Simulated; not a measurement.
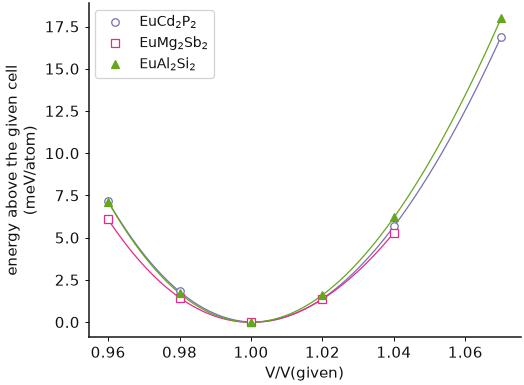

Energy above the given cell against V/V(given), with one curve for each compound, for EuAl₂Si₂, EuCd₂P₂ and EuMg₂Sb₂ (all in space group P-3m1 (No. 164)).

V(given) differs: EuCd2P2 23.27 Å³/atom, EuMg2Sb2 29.57 Å³/atom, EuAl2Si2 21.30 Å³/atom.

The fitted equilibrium volumes, smallest first, are EuAl₂Si₂ 21.30, EuCd₂P₂ 23.29, EuMg₂Sb₂ 29.57 Å³/atom. The fitted bulk moduli, smallest first, are EuMg₂Sb₂ 38.4, EuCd₂P₂ 54.7, EuAl₂Si₂ 62.4 GPa.

Calculation: plane-wave density functional theory, PAW datasets, Gaussian smearing 0.05 eV: equation of state, the given cell scaled in volume with shape and atoms relaxed at each volume (as far as symmetry leaves them free); third-order Birch-Murnaghan fit. Level: PBE, spin-orbit.

```tsv
setting	value
PAW set	soft_2
spin axis	z
wave cutoff	420 eV
k mesh	8×8×4
```

Keep in mind: stress loosely converged.

Run times: 17 of the runs behind this (inputs of 5 atoms) took 52 s to 4.5 min of wall time each (median 89 s), on 4 threads of Intel Xeon 6975P-C (Granite Rapids) or Intel Xeon Platinum 8488C (Sapphire Rapids). The hosts were shared, so the times are rough. The program was a development build.
